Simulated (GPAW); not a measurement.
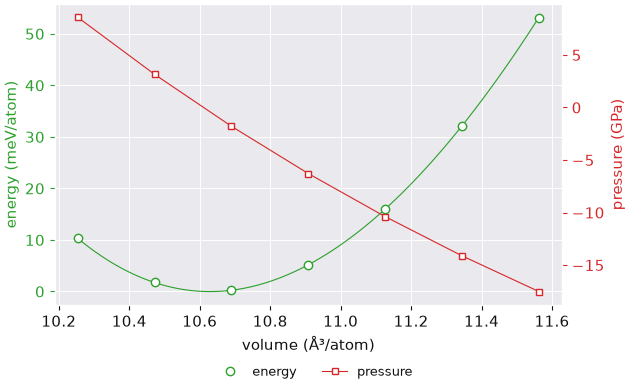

Plotted: energy and pressure against volume for C, space group R-3m (No. 166).

Cell as given: a = 8.404 Å, b = 8.404 Å, c = 8.404 Å, α = 16.88°, β = 16.88°, γ = 16.88°; 4 atoms.

Calculation (GPAW 26.7.0): PAW DFT in plane waves, on a grid or in atomic orbitals, no spin polarisation; energies at scaled volumes of the given cell, shape and fractions fixed, counted from the fit's minimum, third-order Birch-Murnaghan fit. Level: LDA.

k mesh 8×8×8; occupations Fermi–Dirac; smearing width 0.05 eV; potentials GPAW PAW data sets (gpaw data 1.2.1); wave cutoff 800 eV; program settings basis pw.

Tabulate the plotted points.

```csv
volume (Å³/atom),energy (meV/atom),pressure (GPa)
10.25,10.34,8.58
10.47,1.77,3.15
10.69,0.25,-1.79
10.91,5.18,-6.29
11.13,16.00,-10.39
11.34,32.15,-14.12
11.56,53.16,-17.52
```

Caveats: the atomic fractions, and in a volume scan the shape, are frozen while scaling, which makes layered, chain and framework solids too stiff.

Time and hardware: the LDA equation of state behind this (4 atoms in its input) took 8.6 min of wall time on 4 MPI ranks of Arm Neoverse V2. The host was shared with other jobs.
